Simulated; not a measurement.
# Re (Rhenium) (P6_3/mmc): convergence with k mesh

Aim: find how far k mesh must go before the results for Re (Rhenium) settle, at PBEsol. This setting moves, with any that are tied to it; all else stays.

Everything below comes from runs of the program. Logs are shortened: lines on timing, memory, paths and dates and some standing lists are left out, and cuts for length are marked.

### Step 1. The crystal as given

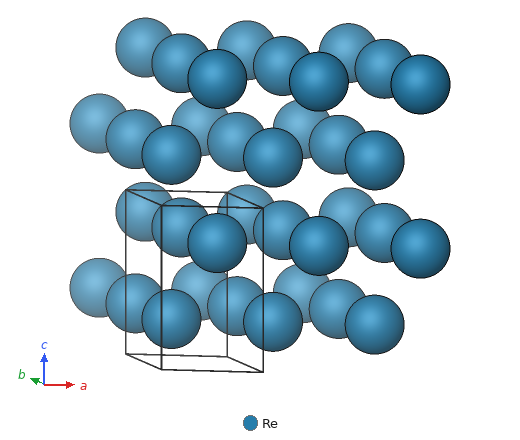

The structure, seen slightly off an axis (rhenium blue).

### Step 2. With k mesh 2 × 2 × 1

Contents of input.yaml:

```yaml
crystal:
  lattice:
    - [2.7608, 0.0, 0.0]
    - [-1.3804, 2.3909229348, 0.0]
    - [0.0, 0.0, 4.4582]
  atoms:
    - { symbol: Re, position: [0.6666666667, 0.3333333333, 0.75] }
    - { symbol: Re, position: [0.3333333333, 0.6666666667, 0.25] }
kpoints:
  mp_grid: { grid: [2, 2, 1] }
scf:
  occupations: { method: fermi_dirac, width: 0.05 }
hamiltonian:
  xc: pbesol
  pseudopotentials: { kind: all_electron, lapw: { basis_error: 0.001 } }
output:
  forces: true
  stress: true
  eigenvalues: true
```

Potentials or basis: all-electron LAPW, scalar-relativistic.

Started as:

```sh
dft run input.yaml --threads 1 --pin off --max-ram 3072MiB --backend cpu --events-out ev --progress --plain --runs-dir out
```

It took 4.6 s on 1 thread of Intel Xeon at 2.50GHz (Skylake/Cascade Lake), shared host; peak memory 0.27 GiB.

Results:

```
Free energy            : -908044.4830 eV
Pressure               : -8.7 GPa
Band gap on the k mesh : 0.81 eV, indirect (least direct gap 1.10 eV)
```

### Step 3. With k mesh 4 × 4 × 2

input.yaml, as its differences from that of step 2:

```diff
@@ -9,3 +9,3 @@
 kpoints:
-  mp_grid: { grid: [2, 2, 1] }
+  mp_grid: { grid: [4, 4, 2] }
 scf:
```

Potentials or basis: all-electron LAPW, scalar-relativistic.

Started as:

```sh
dft run input.yaml --threads 1 --pin off --max-ram 3072MiB --backend cpu --events-out ev --progress --plain --runs-dir out
```

It took 8.8 s on 1 thread of Intel Xeon at 2.50GHz (Skylake/Cascade Lake), shared host; peak memory 0.28 GiB.

What came out:

```yaml
Free_energy: -908044.1651 eV
Pressure: -4.4 GPa
Band_gap_on_the_k_mesh: none (metal or under the smearing width)
```

### Step 4. With k mesh 6 × 6 × 3

input.yaml, as its differences from that of step 3:

```diff
@@ -9,3 +9,3 @@
 kpoints:
-  mp_grid: { grid: [4, 4, 2] }
+  mp_grid: { grid: [6, 6, 3] }
 scf:
```

Started as:

```sh
dft run input.yaml --threads 1 --pin off --max-ram 3072MiB --backend cpu --events-out ev --progress --plain --runs-dir out
```

Wall time 15 s (1 thread of Intel Xeon at 2.50GHz (Skylake/Cascade Lake), shared host); peak memory 0.3 GiB.

Results:

```yaml
Free_energy: -908044.3422 eV
Pressure: -3.9 GPa
Band_gap_on_the_k_mesh: none (metal or under the smearing width)
```

### Step 5. With k mesh 7 × 7 × 4

input.yaml, as its differences from that of step 4:

```diff
@@ -9,3 +9,3 @@
 kpoints:
-  mp_grid: { grid: [6, 6, 3] }
+  mp_grid: { grid: [7, 7, 4] }
 scf:
```

Started as:

```sh
dft run input.yaml --threads 1 --pin off --max-ram 3072MiB --backend cpu --events-out ev --progress --plain --runs-dir out
```

Run time: 20 s. Hardware: 1 thread of Intel Xeon at 2.50GHz (Skylake/Cascade Lake), shared host; peak memory 0.33 GiB.

What came out:

```
Free energy            : -908044.3075 eV
Pressure               : -4.3 GPa
Band gap on the k mesh : none (metal or under the smearing width)
```

### Step 6. With k mesh 9 × 9 × 5

input.yaml, as its differences from that of step 5:

```diff
@@ -9,3 +9,3 @@
 kpoints:
-  mp_grid: { grid: [7, 7, 4] }
+  mp_grid: { grid: [9, 9, 5] }
 scf:
```

Potentials or basis: all-electron LAPW, scalar-relativistic.

Started as:

```sh
dft run input.yaml --threads 1 --pin off --max-ram 3072MiB --backend cpu --events-out ev --progress --plain --runs-dir out
```

Run time: 29 s. Hardware: 1 thread of Intel Xeon at 2.50GHz (Skylake/Cascade Lake), shared host; peak memory 0.37 GiB.

What came out:

* Free energy: -908044.3079 eV
* Pressure: -4.0 GPa
* Band gap on the k mesh: none (metal or under the smearing width)

### Step 7. With k mesh 11 × 11 × 6

input.yaml, as its differences from that of step 6:

```diff
@@ -9,3 +9,3 @@
 kpoints:
-  mp_grid: { grid: [9, 9, 5] }
+  mp_grid: { grid: [11, 11, 6] }
 scf:
```

Started as:

```sh
dft run input.yaml --threads 1 --pin off --max-ram 3072MiB --backend cpu --events-out ev --progress --plain --runs-dir out
```

Run time: 48 s. Hardware: 1 thread of Intel Xeon at 2.50GHz (Skylake/Cascade Lake), shared host; peak memory 0.44 GiB.

Results:

```
Free energy            : -908044.3082 eV
Pressure               : -4.1 GPa
Band gap on the k mesh : none (metal or under the smearing width)
```

### Step 8. With k mesh 13 × 13 × 7

input.yaml, as its differences from that of step 7:

```diff
@@ -9,3 +9,3 @@
 kpoints:
-  mp_grid: { grid: [11, 11, 6] }
+  mp_grid: { grid: [13, 13, 7] }
 scf:
```

Started as:

```sh
dft run input.yaml --threads 1 --pin off --max-ram 3072MiB --backend cpu --events-out ev --progress --plain --runs-dir out
```

Wall time 63 s (1 thread of Intel Xeon at 2.50GHz (Skylake/Cascade Lake), shared host); peak memory 0.49 GiB.

It converged, with:

* Free energy: -908044.3114 eV
* Pressure: -4.2 GPa
* Band gap on the k mesh: none (metal or under the smearing width)

### Step 9. With k mesh 16 × 16 × 9

input.yaml, as its differences from that of step 8:

```diff
@@ -9,3 +9,3 @@
 kpoints:
-  mp_grid: { grid: [13, 13, 7] }
+  mp_grid: { grid: [16, 16, 9] }
 scf:
```

Potentials or basis: all-electron LAPW, scalar-relativistic.

Started as:

```sh
dft run input.yaml --threads 1 --pin off --max-ram 3072MiB --backend cpu --events-out ev --progress --plain --runs-dir out
```

Standard output:

```text
Warning: RAYON_NUM_THREADS=1 ignored (pool sized by the plan → 1); use --threads N
LAPW: plane waves up to 8.583 Å⁻¹, error target 1.0e-3 eV per atom; small_component_spin mean_spin; Re in spheres of 1.370 Å, 39 of its electrons in bands, Dirac shells [] (how accurate: hamiltonian.pseudopotentials.lapw.basis_error, Limitations)
Engine: dft, x86_64-unknown-linux-gnu
Pseudopotentials: kind: all_electron
Pseudopotential: Re, LAPW, valence charge 39, lapw/all_electron/scalar/gaussian/Re, Koelling and Harmon's equation, gaussian nucleus
Functional definition: PBEsol
  exchange = pbesol_x
  correlation = pbesol_c
Crystal: 2 atoms, lattice volume = 29.428 Å³
Basis set: ecut = 280.6919513222691 eV, 313 PW (Γ), exchange–correlation at level 2
Bands: 47, of which v1, the nominal top of the filled ones, is band 39 counted from 1 (38 counted from 0)
Symmetry: 24 space group operations
Space group: P63/mmc (ITA 194), of the structure as read, at distance tolerance 3.1e-5 Å
k-points: 150 of 2304
Non-local potential: Re, projectors of the file, none
Initial density: superposition of atomic densities (chi_scale 0.1, normalization cell)
Initial wavefunctions: plane waves of lowest kinetic energy (no species holds an atomic orbital)
Functional: x = pbesol(κ = 0.804, μ = 0.12345679012345678), c = pbesol(β = 0.046)
iter 1 solved again at ethr=1.54e-4 eV; its pass at ethr=1.00e-1 eV (dr2=1.20e-1 eV) is discarded
SCF iter   1: F=—  HF=-908044.726812 eV  |F-HF|=—  |Δ(HF+E_count)|=         —  Δρ=2.98e-2  dr2=1.21e-1  ethr=1.54e-4  ⟨swp⟩=3.0  Hψ=44766  notcnv=0
preconditioner: auto → Kerker (q_TF=auto, 3.210 Å⁻¹)  [metal: Δε(μ)=0.011 eV  Ē_g=35.655 eV  σ=0.050 eV  W_gap=0.06  n_scr=22 (ndim 8)  ℏωp=50.3 eV  f_vac=0.000  D(μ)=1.44/eV (n_scr^D=10)]
SCF iter   2: F=—  HF=-908044.338690 eV  |F-HF|=—  |Δ(HF+E_count)|=   3.88e-1  Δρ=1.27e-2  dr2=2.80e-2  ethr=1.54e-4  ⟨swp⟩=2.1  Hψ=21924  notcnv=0
SCF iter   3: F=—  HF=-908044.316128 eV  |F-HF|=—  |Δ(HF+E_count)|=   2.26e-2  Δρ=8.25e-3  dr2=1.36e-2  ethr=3.58e-5  ⟨swp⟩=2.0  Hψ=20770  notcnv=0
SCF iter   4: F=—  HF=-908044.312477 eV  |F-HF|=—  |Δ(HF+E_count)|=   3.65e-3  Δρ=4.67e-3  dr2=5.16e-3  ethr=1.74e-5  ⟨swp⟩=2.0  Hψ=20769  notcnv=0
iter 5 solved again at ethr=5.28e-7 eV; its pass at ethr=6.61e-6 eV (dr2=4.12e-4 eV) is discarded
SCF iter   5: F=—  HF=-908044.312466 eV  |F-HF|=—  |Δ(HF+E_count)|=   1.03e-5  Δρ=1.20e-3  dr2=4.11e-4  ethr=5.28e-7  ⟨swp⟩=2.0  Hψ=35236  notcnv=0
SCF iter   6: F=—  HF=-908044.312484 eV  |F-HF|=—  |Δ(HF+E_count)|=   1.74e-5  Δρ=2.78e-4  dr2=1.75e-5  ethr=5.27e-7  ⟨swp⟩=2.0  Hψ=20769  notcnv=0
SCF iter   7: F=—  HF=-908044.312483 eV  |F-HF|=—  |Δ(HF+E_count)|=   1.32e-6  Δρ=6.95e-5  dr2=1.49e-6  ethr=2.24e-8  ⟨swp⟩=2.0  Hψ=20769  notcnv=0
SCF iter   8: F=-908044.312482 eV  HF=-908044.312482 eV  |F-HF|=3.42e-8  |Δ(HF+E_count)|=   3.56e-7  Δρ=1.65e-5  dr2=7.41e-8  ethr=1.91e-9  ⟨swp⟩=2.0  Hψ=20769  notcnv=0
SCF 1 converged in 8 iterations: F = -908044.312482 eV  dr2 = 7.41e-8
SCF converged after 8 iterations
Free energy (F): -908044.312482 eV
Harris-Foulkes:  -908044.312482 eV  (|F-HF|=3.42e-8)
Internal energy: -908044.299817 eV  (E = F + TS)
E sigma→0 (E₀):  -908044.306150 eV
Entropy (-TS):   -0.012665 eV (-6.333 meV/atom)
Fermi energy:    30.623069 eV
--- Per-component energies (eV) ---
  E_band       = -4490.253007
  E_kinetic    = 1020290.935845
  E_xc         = -17826.122158
  E_electrostatic = -1910509.113504  (all electrons and nuclei)
  E_smearing   = -0.012665  (= −TS)
  E_closure    = 0.000000  (closes the sum)
  E_atoms      = -908019.370850  (free atoms, spherical and without spin; not in F)
  Σ components = -908044.312482   (vs F -908044.312482, Δ=0.00e0)
  Basis errors (estimates in eV, not in F): energy 2.1e-4 per atom: plane waves 1.9e-4 (9.7e-5 summed), levels above the bands 6.6e-115, relativity 6.0e-8, radial functions 1.7e-5, core shells 1.2e-6; eigenvalues (radial functions only) 2.7e-6; not estimated: angular momenta, meshes, grids; target (lapw.basis_error) 1.0e-3; muffin-tin radii Re 1.370 Å
--- Forces (eV/Å), atoms counted from 1 ---
  atom   1  Re    -0.00000000    -0.00000000    -0.00000000
  atom   2  Re    -0.00000000     0.00000000     0.00000000
  max |Σ_I F_I| component: 8.33e-17 eV/Å
--- Stress (GPa, compression-positive) ---
       -4.033452       0.000000       0.000000
        0.000000      -4.033452      -0.000000
        0.000000      -0.000000      -4.056036
  P = ⅓ Tr σ = -4.0410 GPa (-40.410 kbar)
--- Band table (eV; the first three rows and the last of 150) ---
  k-point 0: bands = ["-218.6343", "-218.6343", "-218.6343", "-218.6343", "-218.6336", "-218.6336", "-218.6336", "-218.6336", "-218.6327", "-218.6327", "-49.1309", "-49.0072", "-11.6394", "-10.5796", "-10.5796", "-10.4022", "-10.4022", "-10.3815", "-6.2383", "-6.2380", "-6.2367", "-6.2280", "-6.2280", "-6.2254", "-6.2254", "-6.2252", "-6.2252", "-6.2184", "-6.2096", "-6.2096", "-6.2062", "-6.2047", "20.7551", "23.9995", "29.0536", "29.0536", "29.0568", "29.8943", "29.8943", "30.8256", "30.8256", "31.2482", "34.0121", "34.0121", "40.5847", "44.0598", "46.0582"]
  k-point 1: bands = ["-218.6343", "-218.6343", "-218.6343", "-218.6343", "-218.6336", "-218.6336", "-218.6336", "-218.6336", "-218.6327", "-218.6327", "-49.1272", "-49.0109", "-11.6039", "-10.5743", "-10.5743", "-10.4222", "-10.4076", "-10.4076", "-6.2398", "-6.2369", "-6.2358", "-6.2303", "-6.2303", "-6.2261", "-6.2261", "-6.2225", "-6.2225", "-6.2188", "-6.2092", "-6.2092", "-6.2061", "-6.2048", "20.9042", "24.0079", "28.9678", "28.9801", "28.9801", "29.8005", "29.8005", "30.8265", "31.0356", "31.0356", "34.0303", "34.0303", "41.1979", "43.7235", "46.7638"]
  k-point 2: bands = ["-218.6343", "-218.6343", "-218.6343", "-218.6343", "-218.6336", "-218.6336", "-218.6336", "-218.6336", "-218.6327", "-218.6327", "-49.1165", "-49.0218", "-11.5008", "-10.5590", "-10.5590", "-10.5382", "-10.4231", "-10.4231", "-6.2407", "-6.2376", "-6.2330", "-6.2327", "-6.2327", "-6.2283", "-6.2283", "-6.2199", "-6.2185", "-6.2185", "-6.2085", "-6.2085", "-6.2060", "-6.2049", "21.3341", "23.9972", "28.7324", "28.8561", "28.8561", "29.5639", "29.5639", "29.8756", "31.5538", "31.5538", "34.0209", "34.0209", "42.7490", "43.3405", "46.1060"]
  k-point 149: bands = ["-218.6343", "-218.6343", "-218.6343", "-218.6343", "-218.6336", "-218.6336", "-218.6336", "-218.6336", "-218.6327", "-218.6327", "-48.9865", "-48.9848", "-11.3915", "-11.3862", "-11.1373", "-11.0743", "-10.6236", "-10.6107", "-6.2347", "-6.2343", "-6.2298", "-6.2270", "-6.2261", "-6.2253", "-6.2228", "-6.2223", "-6.2201", "-6.2198", "-6.2189", "-6.2183", "-6.2156", "-6.2155", "25.9748", "25.9819", "26.8767", "27.0904", "28.4190", "28.5274", "30.5313", "30.9404", "33.9778", "34.1516", "39.3469", "39.8519", "41.0390", "41.6673", "43.1481"]
```

It took 2 min on 1 thread of Intel Xeon at 2.50GHz (Skylake/Cascade Lake), shared host; peak memory 0.67 GiB.

What came out:

| Item | Value |
| --- | --- |
| Free energy | -908044.3125 eV |
| Pressure | -4.0 GPa |
| Band gap on the k mesh | none (metal or under the smearing width) |

### Step 10. Summary

| k mesh | energy less the tightest run, at zero smearing (meV/atom) | pressure (GPa) | gap on the mesh (eV) | SCF cycles | CPU time (s) | peak memory (GiB) |
| --- | --- | --- | --- | --- | --- | --- |
| 2 × 2 × 1 | -88.34 | -8.71 | 0.814 | 8 | 4.6 | 0.27 |
| 4 × 4 × 2 | 78.84 | -4.41 | 0.000 | 7 | 8.8 | 0.28 |
| 6 × 6 × 3 | -12.08 | -3.94 | 0.000 | 9 | 15 | 0.3 |
| 7 × 7 × 4 | 5.50 | -4.30 | 0.000 | 8 | 20 | 0.33 |
| 9 × 9 × 5 | 3.99 | -3.99 | 0.000 | 9 | 29 | 0.37 |
| 11 × 11 × 6 | 2.40 | -4.10 | 0.000 | 8 | 48 | 0.44 |
| 13 × 13 × 7 | 0.66 | -4.20 | 0.000 | 8 | 63 | 0.49 |
| 16 × 16 × 9 | 0.00 | -4.04 | 0.000 | 8 | 120 | 0.67 |

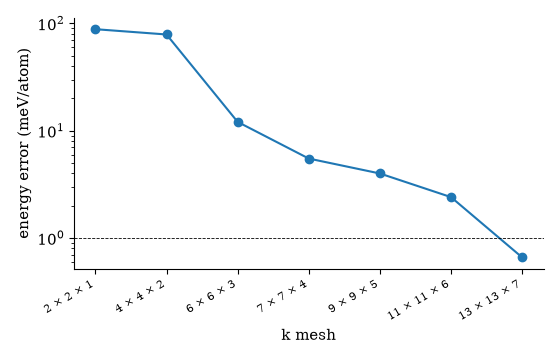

Size of the energy error against the tightest run, which is left out; errors under 0.01 meV/atom are drawn at 0.01, and the dashed line marks 1 meV/atom.

Against the tightest run, the energy stays within 1 meV/atom from 13 × 13 × 7 on; the gap on the mesh stays within 0.01 eV from 4 × 4 × 2 on. Not settled before the last step: the pressure (to 0.1 GPa). Meshes of other sizes hit other points, so gaps and Fermi surfaces needn't settle smoothly. The tightest run that finished is the yardstick and may itself not be fully converged.
